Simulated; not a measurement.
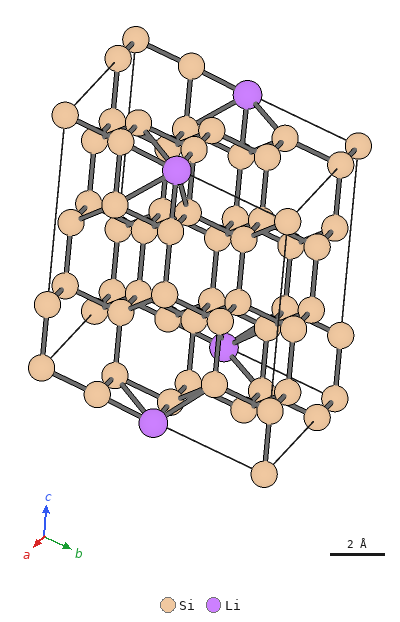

Figure 1. The input geometry (ball-and-stick view of the cell of the calculation, seen slightly off an axis). Near neighbours in the crystal (not all of them lie inside the picture): Si has 4 Si at 2.37 Å; Si has 1 Li at 2.29 to 2.80 Å and 4 Si at 2.37 Å; Li has 10 Si at 2.29 to 2.80 Å.

# Geometry relaxation, with input and output: LiSi₃₂ (part 1 of 3)

The run: geometry relaxation of LiSi₃₂ (defect cell, 33 atoms in the cell). Method and program: DFT PBE, scalar-relativistic, plane waves, PAW, spin-polarised.

The structure derives from a Materials Project entry. It belongs to a series of runs on one base structure; here: Li interstitial, charge +0, atoms relaxed.

Log
```
Engine: dft, aarch64-unknown-linux-gnu
Pseudopotentials: kind: paw
Pseudopotential: Si, paw, valence charge 4, recommended cutoff 420 eV (normal), Si.paw
Pseudopotential: Li, paw, valence charge 3, recommended cutoff 420 eV (normal), Li.paw
Functional definition: PBE
  parameter kappa = 0.804
  parameter beta = 0.06672455060314922
  exchange = pbe_x(kappa = kappa, mu = beta*pi^2/3)
  correlation = pbe_c(beta = beta)
Crystal: 33 atoms, lattice volume = 654.703 Å³
Basis set: ecut = 420 eV, 12839 PW (Γ), exchange–correlation on 128×128×128 points (8 copies of the dense FFT grid, shifted against one another)
Bands: 99, of which v1, the nominal top of the filled ones, is band 66 counted from 1 (65 counted from 0)
Symmetry: 1 space group operations
Space group: P1 (ITA 1), of the structure as read, at distance tolerance 8.7e-5 Å
Magnetic group: BNS 1.1 (UNI 1), of the structure as read, at distance tolerance 8.7e-5 Å
k-points: 4 of 8 (time reversal used)
Non-local potential: Si, projectors of the file, l = 0: 2, l = 1: 2, l = 2: 2
Non-local potential: Li, projectors of the file, l = 0: 3, l = 1: 2, l = 2: 1
PAW form: soft (Blöchl's): semilocal exchange-correlation on the pseudo side does not see the compensation charge
PAW one-centre angular grid: Si, 110 points (default); XC on 64 Gauss nodes
PAW one-centre angular grid: Li, 110 points (default); XC on 64 Gauss nodes
Initial density: superposition of atomic densities (chi_scale 0.1, normalization cell, long waves kept (reshape's long-wave potential 0.06 eV rms))
Starting moments: Σ|m| = 1 μB on 1 of 33 sites
Initial wavefunctions: pseudopotential atomic-orbital guess
Functional: x = pbe(κ = 0.804, μ = 0.2195149727645171), c = pbe(β = 0.06672455060314922)
SCF iter   1: F=—  HF=-20552.747149 eV  |F-HF|=—  |Δ(HF+E_count)|=         —  Δρ=2.90e-2 (↑2.77e-2 ↓2.90e-2)  dr2=1.53e1  dr2_m=1.85e0  M=0.378 μB ∫|m|=0.384 μB  β_m=0.30  ethr=3.10e-3  ⟨swp⟩=8.4  Hψ=4143  notcnv=0  defer=20
preconditioner: auto → Kerker (q_TF=auto, 2.087 Å⁻¹)  [metal: Δε(μ)=0.022 eV  Ē_g=7.981 eV  σ=0.020 eV  W_gap=0.49  n_scr=86 (ndim 8)  ℏωp=16.5 eV  f_vac=0.000  D(μ)=28.67/eV (n_scr^D=248)]
spin=Collinear: Kerker preconditioning applied to the charge; magnetization (m = ρ↑ − ρ↓) channel mixes plain (no charge-response kernel on spin).
SCF iter   2: F=—  HF=-20551.840935 eV  |F-HF|=—  |Δ(HF+E_count)|=   9.06e-1  Δρ=2.16e-2 (↑2.06e-2 ↓2.16e-2)  dr2=9.53e0  dr2_m=9.23e-1  M=0.354 μB ∫|m|=0.360 μB  β_m=0.30  ethr=3.10e-3  ⟨swp⟩=1.6  Hψ=917  notcnv=0  defer=20
SCF iter   3: F=—  HF=-20549.890023 eV  |F-HF|=—  |Δ(HF+E_count)|=    1.95e0  Δρ=9.35e-3 (↑9.19e-3 ↓9.35e-3)  dr2=2.26e-1  dr2_m=4.62e-1  M=0.327 μB ∫|m|=0.332 μB  β_m=0.30  ethr=3.10e-3  ⟨swp⟩=3.0  Hψ=1120  notcnv=0  defer=20
SCF iter   4: F=—  HF=-20550.007324 eV  |F-HF|=—  |Δ(HF+E_count)|=   1.17e-1  Δρ=6.69e-3 (↑6.52e-3 ↓6.69e-3)  dr2=1.55e-1  dr2_m=2.30e-1  M=0.326 μB ∫|m|=0.332 μB  β_m=0.30  ethr=1.73e-4  ⟨swp⟩=2.5  Hψ=1538  notcnv=0  defer=186
SCF iter   5: F=—  HF=-20550.134276 eV  |F-HF|=—  |Δ(HF+E_count)|=   1.27e-1  Δρ=4.43e-3 (↑4.39e-3 ↓4.43e-3)  dr2=1.19e-2  dr2_m=1.15e-1  M=0.320 μB ∫|m|=0.324 μB  β_m=0.30  ethr=1.18e-4  ⟨swp⟩=2.8  Hψ=1194  notcnv=0  defer=193
SCF iter   6: F=—  HF=-20550.153955 eV  |F-HF|=—  |Δ(HF+E_count)|=   1.97e-2  Δρ=3.13e-3 (↑3.10e-3 ↓3.13e-3)  dr2=5.05e-3  dr2_m=5.75e-2  M=0.322 μB ∫|m|=0.326 μB  β_m=0.30  ethr=9.11e-6  ⟨swp⟩=2.0  Hψ=948  notcnv=0  defer=198
SCF iter   7: F=—  HF=-20550.164705 eV  |F-HF|=—  |Δ(HF+E_count)|=   1.08e-2  Δρ=2.20e-3 (↑2.19e-3 ↓2.20e-3)  dr2=2.03e-4  dr2_m=2.88e-2  M=0.323 μB ∫|m|=0.328 μB  β_m=0.30  ethr=3.86e-6  ⟨swp⟩=2.0  Hψ=1382  notcnv=0  defer=198
Mixer restart at iter 7: flushing history
spin-set hold released at iteration 7 (site moments contracting): the magnetisation degrees of freedom join the quasi-Newton model from the next iteration; the mixer history was flushed
SCF iter   8: F=—  HF=-20550.171448 eV  |F-HF|=—  |Δ(HF+E_count)|=   6.74e-3  Δρ=1.56e-3 (↑1.55e-3 ↓1.56e-3)  dr2=1.31e-4  dr2_m=1.44e-2  M=0.326 μB ∫|m|=0.330 μB  β_m=0.65  ethr=1.55e-7  ⟨swp⟩=2.1  Hψ=1100  notcnv=0  defer=198
SCF iter   9: F=—  HF=-20550.178491 eV  |F-HF|=—  |Δ(HF+E_count)|=   7.04e-3  Δρ=2.65e-5 (↑2.40e-5 ↓2.65e-5)  dr2=2.11e-5  dr2_m=2.82e-6  M=0.338 μB ∫|m|=0.342 μB  β_m=0.82  ethr=9.98e-8  ⟨swp⟩=2.0  Hψ=1164  notcnv=0  defer=198
SCF iter  10: F=—  HF=-20550.178437 eV  |F-HF|=—  |Δ(HF+E_count)|=   5.46e-5  Δρ=1.28e-5 (↑1.18e-5 ↓1.28e-5)  dr2=7.70e-6  dr2_m=5.59e-7  M=0.344 μB ∫|m|=0.348 μB  β_m=0.91  ethr=7.63e-9  ⟨swp⟩=19.9  Hψ=7355  notcnv=0
SCF iter  11: F=—  HF=-20550.178442 eV  |F-HF|=—  |Δ(HF+E_count)|=   5.26e-6  Δρ=5.36e-6 (↑5.36e-6 ↓5.18e-6)  dr2=9.42e-7  dr2_m=1.24e-7  M=0.353 μB ∫|m|=0.357 μB  β_m=0.96  ethr=5.88e-9  ⟨swp⟩=10.8  Hψ=5421  notcnv=0
SCF iter  12: F=—  HF=-20550.178444 eV  |F-HF|=—  |Δ(HF+E_count)|=   1.83e-6  Δρ=2.72e-6 (↑2.72e-6 ↓2.70e-6)  dr2=2.21e-9  dr2_m=4.39e-8  M=0.361 μB ∫|m|=0.366 μB  β_m=0.98  ethr=7.19e-10  ⟨swp⟩=10.1  Hψ=5293  notcnv=0
SCF iter  13: F=—  HF=-20550.178444 eV  |F-HF|=—  |Δ(HF+E_count)|=   5.15e-7  Δρ=1.60e-6 (↑1.59e-6 ↓1.60e-6)  dr2=1.42e-9  dr2_m=1.52e-8  M=0.365 μB ∫|m|=0.370 μB  β_m=0.99  ethr=1.68e-12  ⟨swp⟩=7.9  Hψ=4059  notcnv=0
SCF iter  14: F=-20550.178445 eV  HF=-20550.178445 eV  |F-HF|=5.08e-9  |Δ(HF+E_count)|=   2.72e-7  Δρ=4.76e-7 (↑4.75e-7 ↓4.76e-7)  dr2=9.05e-10  dr2_m=1.28e-9  M=0.370 μB ∫|m|=0.375 μB  ethr=1.09e-12  ⟨swp⟩=7.9  Hψ=4016  notcnv=0
SCF 1 converged in 14 iterations: F = -20550.178445 eV  dr2 = 9.05e-10
  greatest PAW one-centre occupation: 1.000 electrons in one spin orbital (limit 2), on the Li atom at site 32 (counted from 0), in its partial waves of l = 0
relax step   1: F+E_penalty+E_count = -20550.17844460 eV  Δ(F+E_penalty+E_count) = +0.000e0 eV  max|allowed force component| = 7.430e-1 eV/Å  Δτ_max = 0.0000 Å  (14 SCF iters, dr2 threshold 1.00e-5 eV, accepted)
Initial density: handed on by an earlier stage of this run
Starting moments: Σ|m| = 1 μB on 1 of 33 sites; this step starts from the density that it was given
Initial wavefunctions: those handed on with the density
iter 1 solved again at ethr=5.88e-5 eV; its pass at ethr=3.10e-3 eV (dr2=7.70e-2 eV) is discarded
SCF iter   1: F=—  HF=-20550.351346 eV  |F-HF|=—  |Δ(HF+E_count)|=         —  Δρ=1.83e-3 (↑1.77e-3 ↓1.83e-3)  dr2=7.69e-2  dr2_m=7.70e-3  M=0.370 μB ∫|m|=0.381 μB  β_m=0.30  ethr=5.88e-5  ⟨swp⟩=2.0  Hψ=2464  notcnv=0  defer=198
preconditioner: auto → Kerker (q_TF=auto, 2.087 Å⁻¹)  [metal: Δε(μ)=0.022 eV  Ē_g=7.886 eV  σ=0.020 eV  W_gap=0.49  n_scr=86 (ndim 8)  ℏωp=16.5 eV  f_vac=0.000  D(μ)=29.11/eV (n_scr^D=248)]
spin=Collinear: Kerker preconditioning applied to the charge; magnetization (m = ρ↑ − ρ↓) channel mixes plain (no charge-response kernel on spin).
SCF iter   2: F=—  HF=-20550.353932 eV  |F-HF|=—  |Δ(HF+E_count)|=   2.59e-3  Δρ=1.36e-3 (↑1.31e-3 ↓1.36e-3)  dr2=4.22e-2  dr2_m=4.25e-3  M=0.370 μB ∫|m|=0.379 μB  β_m=0.65  ethr=5.87e-5  ⟨swp⟩=1.6  Hψ=599  notcnv=0  defer=198
SCF iter   3: F=—  HF=-20550.355792 eV  |F-HF|=—  |Δ(HF+E_count)|=   1.86e-3  Δρ=7.93e-5 (↑7.76e-5 ↓7.93e-5)  dr2=3.10e-4  dr2_m=8.52e-7  M=0.371 μB ∫|m|=0.376 μB  β_m=0.82  ethr=3.22e-5  ⟨swp⟩=3.0  Hψ=1252  notcnv=0  defer=198
SCF iter   4: F=—  HF=-20550.355979 eV  |F-HF|=—  |Δ(HF+E_count)|=   1.88e-4  Δρ=3.22e-5 (↑3.16e-5 ↓3.22e-5)  dr2=5.62e-5  dr2_m=6.22e-7  M=0.371 μB ∫|m|=0.376 μB  β_m=0.91  ethr=2.37e-7  ⟨swp⟩=2.4  Hψ=1227  notcnv=0  defer=198
SCF iter   5: F=-20550.355976 eV  HF=-20550.355977 eV  |F-HF|=9.13e-7  |Δ(HF+E_count)|=   2.59e-6  Δρ=6.35e-6 (↑6.32e-6 ↓6.35e-6)  dr2=2.68e-6  dr2_m=1.37e-9  M=0.372 μB ∫|m|=0.376 μB  ethr=2.63e-8  ⟨swp⟩=18.5  Hψ=7220  notcnv=0
SCF 2 converged in 5 iterations: F = -20550.355976 eV  dr2 = 2.68e-6
relax step   2: F+E_penalty+E_count = -20550.35597577 eV  Δ(F+E_penalty+E_count) = -1.775e-1 eV  max|allowed force component| = 1.643e-1 eV/Å  Δτ_max = 0.0789 Å  (5 SCF iters, dr2 threshold 3.45e-5 eV, accepted)
SCF iter   1: F=—  HF=-20550.331181 eV  |F-HF|=—  |Δ(HF+E_count)|=         —  Δρ=1.66e-3 (↑1.55e-3 ↓1.66e-3)  dr2=7.67e-3  dr2_m=1.47e-2  M=0.372 μB ∫|m|=0.386 μB  β_m=0.30  ethr=3.83e-5  ⟨swp⟩=3.0  Hψ=1638  notcnv=0  defer=198
preconditioner: auto → Kerker (q_TF=auto, 2.087 Å⁻¹)  [metal: Δε(μ)=0.022 eV  Ē_g=7.874 eV  σ=0.020 eV  W_gap=0.50  n_scr=86 (ndim 8)  ℏωp=16.5 eV  f_vac=0.000  D(μ)=29.00/eV (n_scr^D=248)]
spin=Collinear: Kerker preconditioning applied to the charge; magnetization (m = ρ↑ − ρ↓) channel mixes plain (no charge-response kernel on spin).
SCF iter   2: F=—  HF=-20550.348998 eV  |F-HF|=—  |Δ(HF+E_count)|=   1.78e-2  Δρ=1.23e-3 (↑1.15e-3 ↓1.23e-3)  dr2=4.36e-3  dr2_m=8.12e-3  M=0.372 μB ∫|m|=0.383 μB  β_m=0.65  ethr=5.85e-6  ⟨swp⟩=2.0  Hψ=920  notcnv=0  defer=198
SCF iter   3: F=—  HF=-20550.367466 eV  |F-HF|=—  |Δ(HF+E_count)|=   1.85e-2  Δρ=3.67e-5 (↑3.13e-5 ↓3.67e-5)  dr2=4.08e-5  dr2_m=2.08e-6  M=0.372 μB ∫|m|=0.377 μB  β_m=0.81  ethr=3.33e-6  ⟨swp⟩=2.0  Hψ=1152  notcnv=0  defer=198
SCF iter   4: F=—  HF=-20550.367677 eV  |F-HF|=—  |Δ(HF+E_count)|=   2.11e-4  Δρ=1.19e-5 (↑1.07e-5 ↓1.19e-5)  dr2=1.13e-5  dr2_m=2.22e-8  M=0.372 μB ∫|m|=0.377 μB  β_m=0.91  ethr=3.12e-8  ⟨swp⟩=2.0  Hψ=1106  notcnv=0  defer=198
iter 5 did not close the SCF: its close was put off for a magnetic moment that had not settled (scf_convergence_deferred on its scf_iter line)
SCF iter   5: F=-20550.367675 eV  HF=-20550.367676 eV  |F-HF|=6.98e-7  |Δ(HF+E_count)|=   9.15e-7  Δρ=3.64e-6 (↑3.61e-6 ↓3.64e-6)  dr2=1.37e-6  dr2_m=5.98e-9  M=0.372 μB ∫|m|=0.377 μB  β_m=0.95  ethr=1.29e-9  ⟨swp⟩=15.1  Hψ=6524  notcnv=0
SCF iter   6: F=-20550.367676 eV  HF=-20550.367676 eV  |F-HF|=2.35e-9  |Δ(HF+E_count)|=   6.44e-8  Δρ=7.90e-7 (↑7.69e-7 ↓7.90e-7)  dr2=4.59e-8  dr2_m=6.12e-11  M=0.372 μB ∫|m|=0.377 μB  ethr=1.05e-9  ⟨swp⟩=6.5  Hψ=4522  notcnv=0
SCF 3 converged in 6 iterations: F = -20550.367676 eV  dr2 = 4.59e-8
relax step   3: F+E_penalty+E_count = -20550.36767556 eV  Δ(F+E_penalty+E_count) = -1.170e-2 eV  max|allowed force component| = 4.713e-2 eV/Å  Δτ_max = 0.0332 Å  (6 SCF iters, dr2 threshold 1.69e-6 eV, accepted)
SCF iter   1: F=—  HF=-20550.354519 eV  |F-HF|=—  |Δ(HF+E_count)|=         —  Δρ=1.01e-3 (↑9.40e-4 ↓1.01e-3)  dr2=7.13e-4  dr2_m=5.61e-3  M=0.372 μB ∫|m|=0.382 μB  β_m=0.30  ethr=1.12e-5  ⟨swp⟩=2.2  Hψ=1572  notcnv=0  defer=198
preconditioner: auto → Kerker (q_TF=auto, 2.087 Å⁻¹)  [metal: Δε(μ)=0.022 eV  Ē_g=7.873 eV  σ=0.020 eV  W_gap=0.50  n_scr=86 (ndim 8)  ℏωp=16.5 eV  f_vac=0.000  D(μ)=28.99/eV (n_scr^D=248)]
spin=Collinear: Kerker preconditioning applied to the charge; magnetization (m = ρ↑ − ρ↓) channel mixes plain (no charge-response kernel on spin).
SCF iter   2: F=—  HF=-20550.361166 eV  |F-HF|=—  |Δ(HF+E_count)|=   6.65e-3  Δρ=7.46e-4 (↑6.98e-4 ↓7.46e-4)  dr2=4.40e-4  dr2_m=3.09e-3  M=0.372 μB ∫|m|=0.381 μB  β_m=0.65  ethr=5.44e-7  ⟨swp⟩=2.0  Hψ=920  notcnv=0  defer=198
SCF iter   3: F=—  HF=-20550.368268 eV  |F-HF|=—  |Δ(HF+E_count)|=   7.10e-3  Δρ=1.83e-5 (↑1.42e-5 ↓1.83e-5)  dr2=1.23e-5  dr2_m=6.64e-7  M=0.372 μB ∫|m|=0.377 μB  β_m=0.82  ethr=3.36e-7  ⟨swp⟩=3.0  Hψ=1128  notcnv=0  defer=198
SCF iter   4: F=—  HF=-20550.368476 eV  |F-HF|=—  |Δ(HF+E_count)|=   2.08e-4  Δρ=6.00e-6 (↑5.23e-6 ↓6.00e-6)  dr2=3.09e-6  dr2_m=1.31e-8  M=0.372 μB ∫|m|=0.377 μB  β_m=0.91  ethr=9.40e-9  ⟨swp⟩=2.0  Hψ=1082  notcnv=0  defer=198
SCF iter   5: F=—  HF=-20550.368476 eV  |F-HF|=—  |Δ(HF+E_count)|=   1.78e-7  Δρ=2.02e-6 (↑1.99e-6 ↓2.02e-6)  dr2=4.85e-7  dr2_m=2.13e-10  M=0.372 μB ∫|m|=0.377 μB  β_m=0.95  ethr=2.36e-9  ⟨swp⟩=2.0  Hψ=945  notcnv=0  defer=198
SCF iter   6: F=-20550.368476 eV  HF=-20550.368476 eV  |F-HF|=1.16e-10  |Δ(HF+E_count)|=   1.70e-8  Δρ=4.16e-7 (↑3.77e-7 ↓4.16e-7)  dr2=1.09e-8  dr2_m=2.33e-11  M=0.372 μB ∫|m|=0.377 μB  ethr=7.63e-11  ⟨swp⟩=14.2  Hψ=5710  notcnv=0
SCF 4 converged in 6 iterations: F = -20550.368476 eV  dr2 = 1.09e-8
relax step   4: F+E_penalty+E_count = -20550.36847586 eV  Δ(F+E_penalty+E_count) = -8.003e-4 eV  max|allowed force component| = 1.501e-3 eV/Å  Δτ_max = 0.0204 Å  (6 SCF iters, accepted)
```

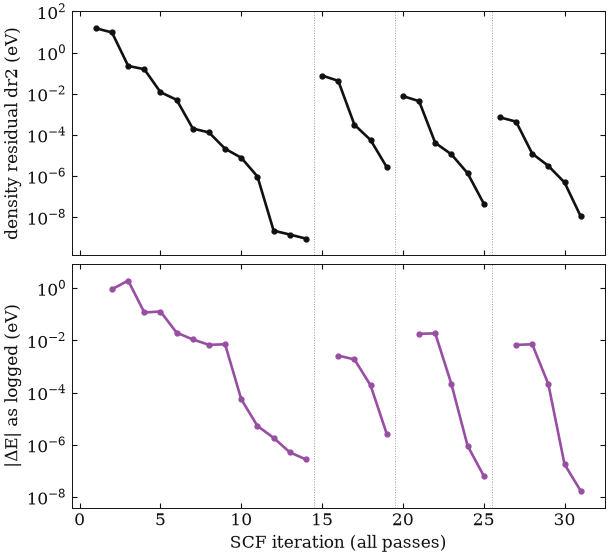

Figure 2. Convergence of the self-consistent field: density residual dr2 and size of the energy change against the SCF iteration. The dotted lines part the SCF passes of the relaxation: geometry steps, rejected trials and re-solves on a re-selected basis. The passes take 14, 5, 6 and 6 iterations.

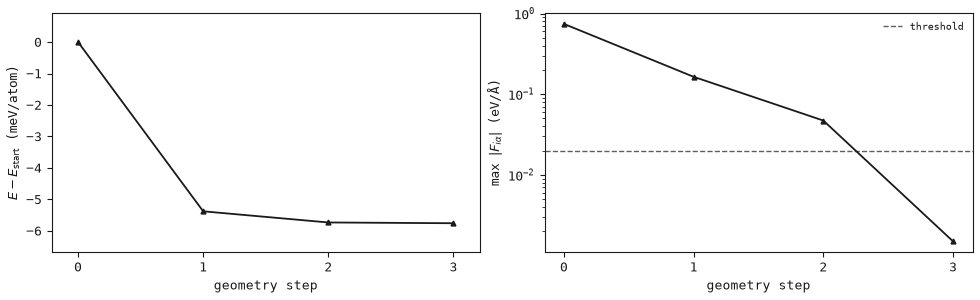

Figure 3. Progress of the relaxation, step by step (the first geometry is step 0 here and step 1 in the log).

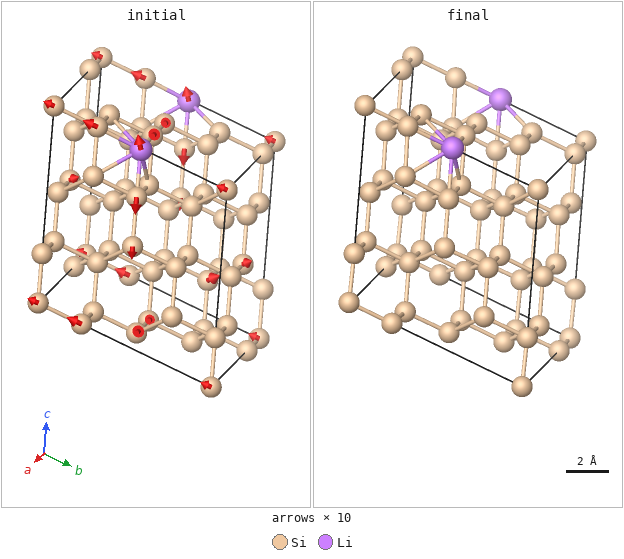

Figure 4. Before (left) and after (right) the relaxation, at one scale (ball-and-stick view of the cell of the calculation, seen slightly off an axis). The red arrows give the displacements, magnified 10 times. After 3 geometry steps the energy has fallen by 5.8 meV per atom. Largest force component: 0.74 eV/Å at the start, 0.0015 eV/Å at the end. Si2 moves most: 0.085 Å. By element the largest moves are Si 0.085 Å, Li 0.077 Å. The cell stays as it was. Among the contacts that change: Si2–Li33 2.295 → 2.451 Å, Si14–Li33 2.368 → 2.451 Å, Si30–Li33 2.670 → 2.747 Å, Si12–Li33 2.395 → 2.451 Å. Among the angles that change: Si11–Si24–Si14 109.5° → 112.7°, Si2–Si27–Li33 53.1° → 56.3°, Si21–Si12–Li33 72.0° → 68.9°. (Atoms are counted from 1 in the order of the input.)

A run of the PBE relaxation behind this (33 atoms in its input) needed 1.9 min (wall time) on 4 threads of Arm Neoverse V1, with a peak memory of 1.6 GiB. Command: `dft run input.yaml --threads 4 --pin off --max-ram 8192MiB --backend cpu --events-out ev --progress --plain --runs-dir out`. The host was shared, and the program was a development build.
